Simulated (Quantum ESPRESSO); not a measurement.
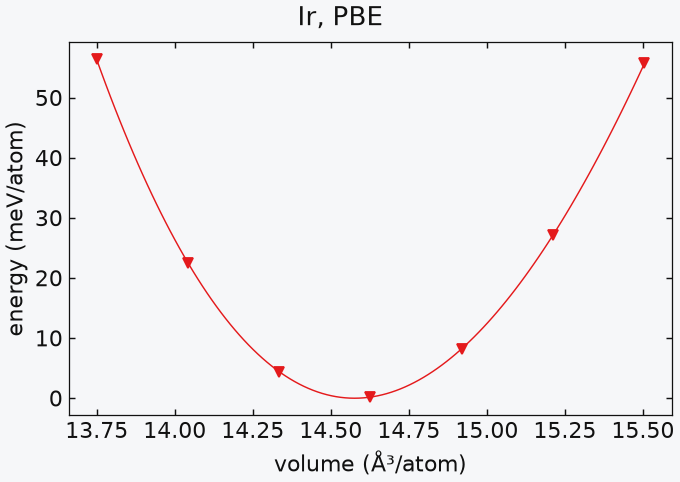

The figure shows the energy against volume for Ir, space group P6_3/mmc (No. 194).

Starting cell:
```cif
data_structure
_symmetry_space_group_name_H-M 'P 1'
_symmetry_Int_Tables_number 1
_cell_length_a 2.7514
_cell_length_b 2.7514
_cell_length_c 4.4623
_cell_angle_alpha 90.000
_cell_angle_beta 90.000
_cell_angle_gamma 120.000
_cell_volume 29.25
loop_
_atom_site_label
_atom_site_type_symbol
_atom_site_fract_x
_atom_site_fract_y
_atom_site_fract_z
_atom_site_occupancy
Ir1 Ir 0.33333 0.66667 0.25000 1
Ir2 Ir 0.66667 0.33333 0.75000 1
```

Method: plane-wave DFT, no spin polarisation; energies at scaled volumes of the given cell, shape and fractions fixed, counted from the fit's minimum, third-order Birch-Murnaghan fit (Quantum ESPRESSO 7.5). Level: PBE.

```json
{"setting": "k mesh", "value": "11×11×6"}
{"setting": "occupations", "value": "Fermi–Dirac"}
{"setting": "smearing width", "value": "0.05 eV"}
{"setting": "potentials", "value": "SSSP 1.3 efficiency PBE"}
{"setting": "wave cutoff", "value": "748.3 eV"}
{"setting": "density cutoff", "value": "5987 eV"}
```

From this curve and the settings, what does the calculation give for the pressure at the same points?

The pressure falls from 22.27 GPa at volume 13.75 Å³/atom to −18.91 GPa at 15.50 Å³/atom, and changes sign near 14.54 Å³/atom.

| volume (Å³/atom) | pressure (GPa) |
| --- | --- |
| 13.75 | 22.27 |
| 14.04 | 13.13 |
| 14.33 | 5.05 |
| 14.63 | −2.11 |
| 14.92 | −8.43 |
| 15.21 | −14.01 |
| 15.50 | −18.91 |

Limits of the calculation: the atomic fractions, and in a volume scan the shape, are frozen while scaling, which makes layered, chain and framework solids too stiff.

Time and hardware: the PBE equation of state behind this (2 atoms in its input) needed 5 min of wall time on one thread of Arm Neoverse N1. Launch command: `OMP_NUM_THREADS=1 pw.x -in pw.in > pw.out`. The host was shared, so the time is rough.
